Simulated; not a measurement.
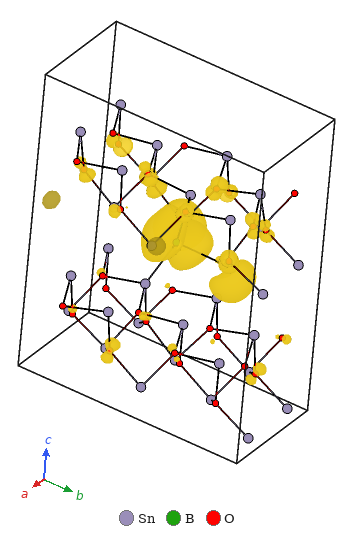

The picture shows: B on an oxygen site in SnO (64-site supercell, relaxed). Density of the Kohn–Sham states between +0.11 and +0.17 eV from the Fermi level (set midway between the highest filled and lowest empty level), scaled to one electron: yellow surface at 0.008 1/Å³, in the supercell (defect at the centre) seen slightly off an axis.

Host space group Pmn2_1; k mesh 1×1×1 (Γ alone, too coarse to place levels well against the band edges), Gaussian smearing of 0.05 eV; spin-polarised. The B atom has relaxed 1.3 Å away from where it was put; distances are from its end position. The host cell comes from a database of computed structures, not from a measurement. The defect started at one place with small seeded moments; other sites and spin states weren't tried.

Computed with DFT PBE, scalar-relativistic, plane waves, PAW.

In a PAW calculation such maps are meaningful between the atoms, not at the nuclei.

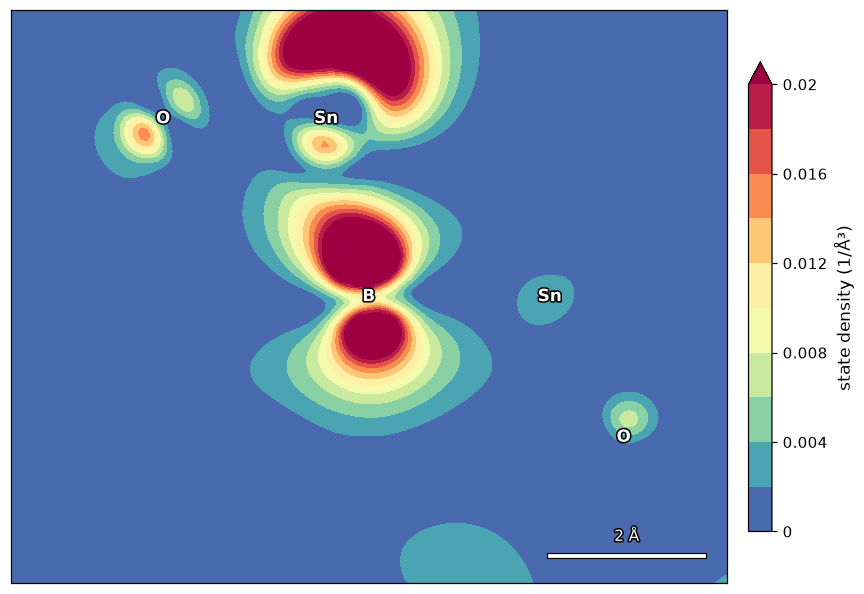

The same field as a map on a plane through the defect site (centre) and two of its neighbours; periodic copies of the defect may show near the edges.

> Is this a localised defect state, and where does it sit?

The state is localised: about 65 % of it stands above the even share that like atoms far from the site hold, and about 45 % lies on the five atoms within 2.5 Å of the site, out of 64. The largest shares are on the B atom at the site (15 %), one Sn atom 2.4 Å from the site (15 %) and one Sn atom 2.4 Å from the site (10 %).
- Shares are sums over atomic cells sized by the Bader volumes.
- Projected on a minimal set of atomic orbitals, a measure other than the cells, its character is Sn 5p (40 %), B 2p (20 %) and O 2p (20 %).
- The window holds 1 spin-orbital, empty, all of one spin.
- The perfect supercell's gap on this k mesh is 1.9 eV (semilocal functionals narrow gaps, and a coarse mesh can miss the band edges).

Timing: 4 timed runs behind this (inputs of 64 atoms) needed 6.8 s to 2.5 min of wall time each, on 8 threads of Intel Xeon Platinum 8259CL (Skylake/Cascade Lake). Launch command: `dft run input.yaml --threads 8 --pin off --max-ram 16384MiB --backend cpu --events-out ev --progress --plain --runs-dir out`. The machines were shared, so the times are rough. The program was a development build.
